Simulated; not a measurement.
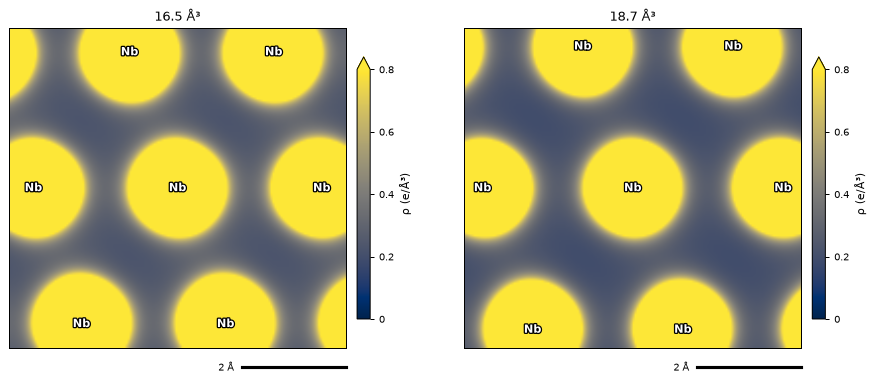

Nb. The valence electron density of cells scaled evenly to different volumes (given per atom above each panel), on the (010) plane of each (indices in the axes of the cell below), at one length scale and on one colour scale.

Computed without spin polarisation.

All numbers below come from an electronic-structure code, DFT PBE, scalar-relativistic, plane waves, PAW.

In a PAW calculation such maps are meaningful between the atoms, not at the nuclei.

The largest cell:

```
Nb
1.0
    -1.67195    1.67195    1.67195
     1.67195   -1.67195    1.67195
     1.67195    1.67195   -1.67195
Nb
1
Direct
  0.00000 0.00000 0.00000
```

| volume (Å³/atom) | Nb–Nb contact in the plane (Å) | ρ at its midpoint (e/Å³) | pressure (GPa) | 
| --- | --- | --- | --- |
| 16.52 | 2.779 | 0.324 | 18.7 | 
| 18.15 | 2.868 | ? | ? | 
| 18.70 | 2.896 | 0.273 | −4.7 | 

Q: What values belong in the row with question marks?

A: Over the known rows ln ρ falls by 1.46 per Å of Nb–Nb distance (the line through the two), which gives 0.284 e/Å³ at 2.868 Å; the calculation gives 0.284 e/Å³. For the pressure, a straight line in volume between the neighbouring rows gives 1.2 GPa; the calculation gives 0.0, lower because pressure rises ever faster on compression.

Cost: 3 timed runs behind this (PBE single point) took 1.3 to 7.7 s of wall time each, on one thread of Intel Xeon 6975P-C (Granite Rapids). Launch command: `dft run input.yaml --threads 1 --pin off --max-ram 2560MiB --backend cpu --events-out ev --progress --plain --runs-dir out`. The hosts were shared, so the times are rough. The program was a development build.
